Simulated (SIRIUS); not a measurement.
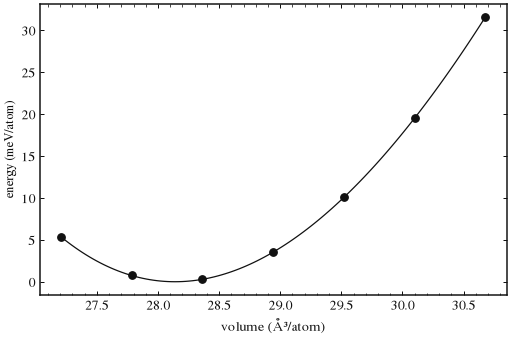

The figure shows the energy against volume.

Method: plane-wave DFT, no spin polarisation; energies at scaled volumes of the given cell, shape and fractions fixed, counted from the fit's minimum, third-order Birch-Murnaghan fit (SIRIUS 7.12.0). Level: PBEsol.

For which of these solids was it computed?
A. Si₂W, I4/mmm (No. 139)
B. CdSe, F-43m (No. 216)
C. PtS₂, P-3m1 (No. 164)

B, CdSe: energy from 0.29 meV/atom to 31.59 meV/atom, V0 28.14 Å³/atom, B0 52.1 GPa. The others give: Si₂W, energy from 0.68 meV/atom to 41.28 meV/atom, V0 13.37 Å³/atom, B0 235 GPa; PtS₂, energy from 0.02 meV/atom to 95.35 meV/atom, V0 19.02 Å³/atom, B0 139 GPa.

For PtS₂, limits of the calculation: spin-orbit coupling left out, heavy elements; the atomic fractions, and in a volume scan the shape, are frozen while scaling, which makes layered, chain and framework solids too stiff.

For Si₂W, limits of the calculation: the atomic fractions, and in a volume scan the shape, are frozen while scaling, which makes layered, chain and framework solids too stiff.

Time and hardware: 3 timed runs behind this (PBEsol equation of state; inputs of 2 to 3 atoms) took 4.8 to 10 min of wall time each, on 4 threads of various Intel Xeon processors. The hosts were shared with other jobs, which can slow a run.
